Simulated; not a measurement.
## Electronic structure of Si₁₆BW₈ (cell with a defect) in real space

Input

```
crystal:
  lattice:
    - [0.0, -6.4579906303, 0.0]
    - [-6.4579906303, 0.0, 0.0]
    - [0.0, 0.0, -7.866827823]
  atoms:
    - { symbol: Si, position: [0.5, 0.5, 0.6654255944] }
    - { symbol: Si, position: [0.5, 0.0, 0.6654255944] }
    - { symbol: Si, position: [0.0, 0.5, 0.6654255944] }
    - { symbol: Si, position: [0.25, 0.25, 0.1654255944] }
    - { symbol: Si, position: [0.0, 0.0, 0.6654255944] }
    - { symbol: Si, position: [0.25, 0.75, 0.1654255944] }
    - { symbol: Si, position: [0.75, 0.25, 0.1654255944] }
    - { symbol: Si, position: [0.75, 0.75, 0.1654255944] }
    - { symbol: Si, position: [0.75, 0.75, 0.8345744056] }
    - { symbol: Si, position: [0.75, 0.25, 0.8345744056] }
    - { symbol: Si, position: [0.25, 0.75, 0.8345744056] }
    - { symbol: Si, position: [0.5, 0.5, 0.3345744056] }
    - { symbol: Si, position: [0.25, 0.25, 0.8345744056] }
    - { symbol: Si, position: [0.5, 0.0, 0.3345744056] }
    - { symbol: Si, position: [0.0, 0.5, 0.3345744056] }
    - { symbol: Si, position: [1.0, 1.0, 0.3345744056] }
    - { symbol: W, position: [0.75, 0.75, 0.5] }
    - { symbol: W, position: [0.75, 0.25, 0.5] }
    - { symbol: W, position: [0.25, 0.75, 0.5] }
    - { symbol: W, position: [0.5, 0.5, 0.0] }
    - { symbol: W, position: [0.25, 0.25, 0.5] }
    - { symbol: W, position: [0.5, 0.0, 0.0] }
    - { symbol: W, position: [0.0, 0.5, 0.0] }
    - { symbol: W, position: [0.0, 1.0, 1.0] }
    - { symbol: B, position: [0.007341479, 0.7462165059, 0.89307279] }
basis:
  ecutwfc: 420
  xc_grid: 2
kpoints:
  mp_grid: { grid: [4, 4, 3], shift: [0.5, 0.5, 0.0] }
hamiltonian:
  xc: pbe
scf:
  occupations: { method: gaussian, width: 0.1 }
output:
  forces: true
  stress: false
  eigenvalues: true
  write_density: true
  write_potential: true
  elf: true
  volumetric_format: npy
relax:
  adjacent_minimum: "off"
  f_tol: 0.02
  max_steps: 60
```

Launched as:

```sh
dft run input.yaml --threads 4 --pin off --max-ram 10240MiB --backend cpu --events-out ev --progress --plain --runs-dir out
```

The fields are those of the run's last geometry, not of the input's.

Computed without spin polarisation.

These are results of DFT PBE, scalar-relativistic, plane waves, PAW, not measurements.

In a PAW calculation such maps are meaningful between the atoms, not at the nuclei.

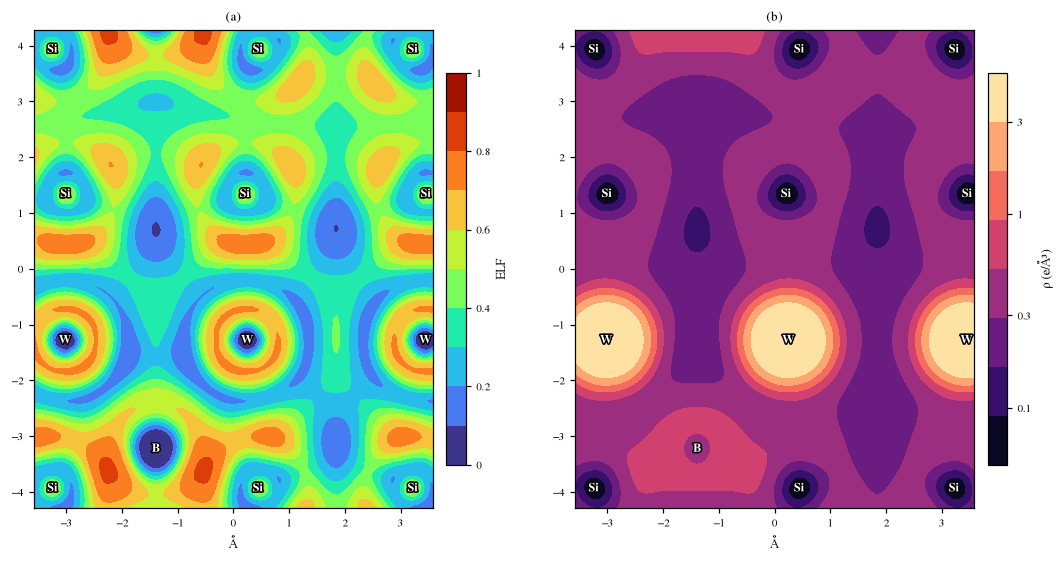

Figure 1. (a) ELF; (b) valence pseudo-density on the (100) plane of the calculation cell.

Describe what can be read from this map.

Answer.
- The section cuts through Si, W and B sites.
- Si–B (1.97 Å): ρ at the midpoint is about 0.64 e/Å³; the ELF peaks at about 0.80 between the atoms.
- B–W (2.54 Å): ρ is about 0.37 e/Å³ halfway; the ELF peaks at about 0.60 in the valence shell of B, 0.8 Å from its nucleus, and is about 0.25 at the midpoint.
- Si–Si (2.60 Å): ρ is about 0.32 e/Å³ halfway; the ELF is about 0.45 at the midpoint.
- Si–W (2.62 Å): ρ at the midpoint is about 0.42 e/Å³; the ELF peaks at about 0.75 in the valence shell of Si, 0.9 Å from its nucleus, and is about 0.45 at the midpoint.
- Si–W (2.66 Å): the density is about 0.39 e/Å³ at the midpoint; the ELF peaks at about 0.70 in the valence shell of Si, 0.9 Å from its nucleus, and is about 0.40 at the midpoint.
- Between the atoms the lowest density in this plane is 0.15 e/Å³.
- The features right at W lie inside the PAW spheres, where the map follows smoothed inner orbitals and isn't to be read closely.

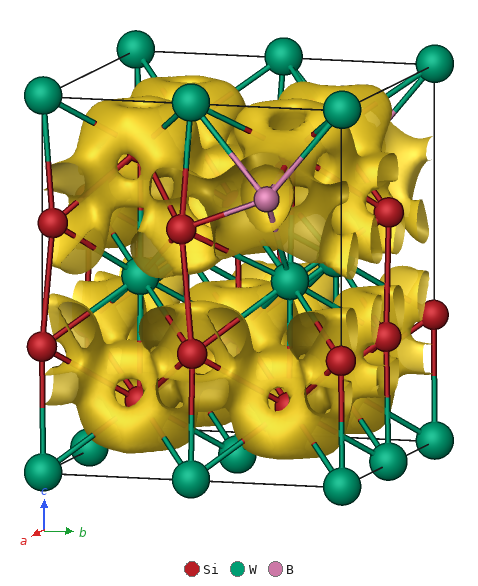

Figure 2. Isosurface of the ELF at 0.55 (yellow), seen slightly off an axis. Core shells and regions of very low density are left out. Sticks mark near contacts.

Where are the electrons localised?

Answer. The ELF exceeds this value in sheets that run through the cell in two directions, counted in one cell of 25 atoms. Any copies at cell faces, edges or corners count once. Along the contacts the grid gives the following. Si–W (2.49 Å): the ELF peaks at about 0.75 in the valence shell of Si, 0.9 Å from its nucleus, and is about 0.45 at the midpoint.

Does the calculation make it a metal, or give it a gap?

Answer. It has no gap at the Fermi level at this level of theory.

Time and hardware: a run of the PBE relaxation behind this (25 atoms in its input) took 2.7 min (wall time) on 4 threads of Intel Xeon Platinum 8488C (Sapphire Rapids), with a peak memory of 1.5 GiB. The host was shared, and the program was a development build.
